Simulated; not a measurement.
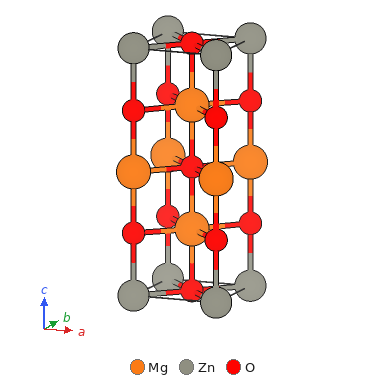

System: Mg₃ZnO₄, space group P4/mmm (No. 123). The picture shows the cell.

Input file:
```
crystal:
  lattice:
    - [2.9865317892, 0.0, 0.0]
    - [0.0, 2.9865317892, 0.0]
    - [0.0, 0.0, 8.4388940269]
  atoms:
    - { symbol: Mg, position: [0.5, 0.5, 0.7505080581] }
    - { symbol: Mg, position: [0.0, 0.0, 0.5] }
    - { symbol: Mg, position: [0.5, 0.5, 0.2494919419] }
    - { symbol: Zn, position: [0.0, 0.0, 0.0] }
    - { symbol: O, position: [0.0, 0.0, 0.2523943128] }
    - { symbol: O, position: [0.5, 0.5, 0.0] }
    - { symbol: O, position: [0.0, 0.0, 0.7476056872] }
    - { symbol: O, position: [0.5, 0.5, 0.5] }
kpoints:
  mp_grid: { grid: [8, 8, 4] }
hamiltonian:
  xc: r2scan
scf:
  occupations: { method: fixed }
dielectric: {}
```

Run as:
```bash
dft run input.yaml --threads 4 --pin off --max-ram 5529MiB --backend cpu --events-out ev --progress --plain --runs-dir out
```

Calculation: Born effective charges by linear response at the zone centre, in units of the proton charge, Cartesian axes of the given cell; DFT, r2SCAN, plane waves, PAW. Level: r2SCAN, no spin polarisation.

periodic directions 3; potentials PAW; wave cutoff 500 eV; k mesh 8×8×4.

Describe the result: the mean Born effective charge of each atom. The cases: Mg 1; Mg 2; Mg 3; Zn; O 1; O 2; O 3; O 4.

The largest in size is that of Zn, 2.28 e, and the charges add up to 0.00 e. O 2 is the most anisotropic: its diagonal components run from −2.43 to −1.72 e.

| atom | mean Born effective charge (e) | Born charge xx (e) | Born charge zz (e) |
| --- | --- | --- | --- |
| Mg 1 | 2.00 | 1.994 | 2.005 |
| Mg 2 | 2.05 | 1.977 | 2.187 |
| Mg 3 | 2.00 | 1.994 | 2.005 |
| Zn | 2.28 | 2.363 | 2.111 |
| O 1 | −2.04 | −1.955 | −2.207 |
| O 2 | −2.19 | −2.427 | −1.716 |
| O 3 | −2.04 | −1.955 | −2.207 |
| O 4 | −2.05 | −1.991 | −2.178 |

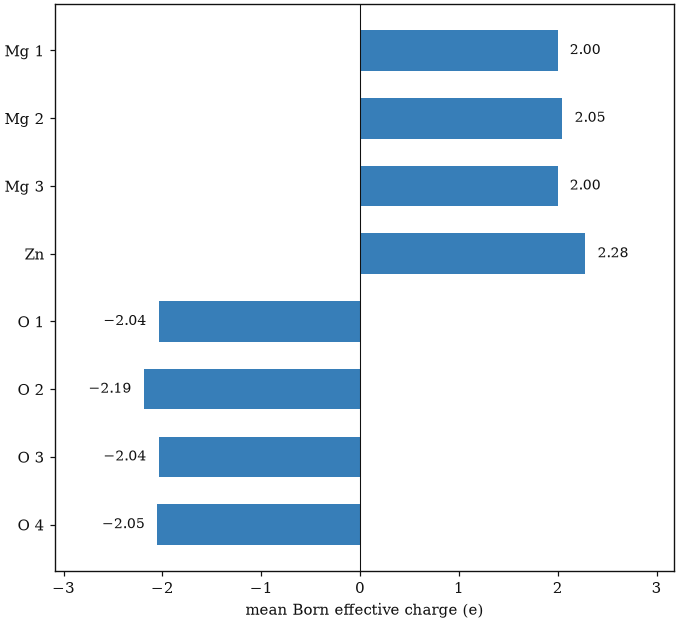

Timing: the run behind this (8 atoms in its input) took 1.9 min on 4 threads of Arm Neoverse V1, with a peak memory of 2 GiB. The host was shared, and the program was a development build.
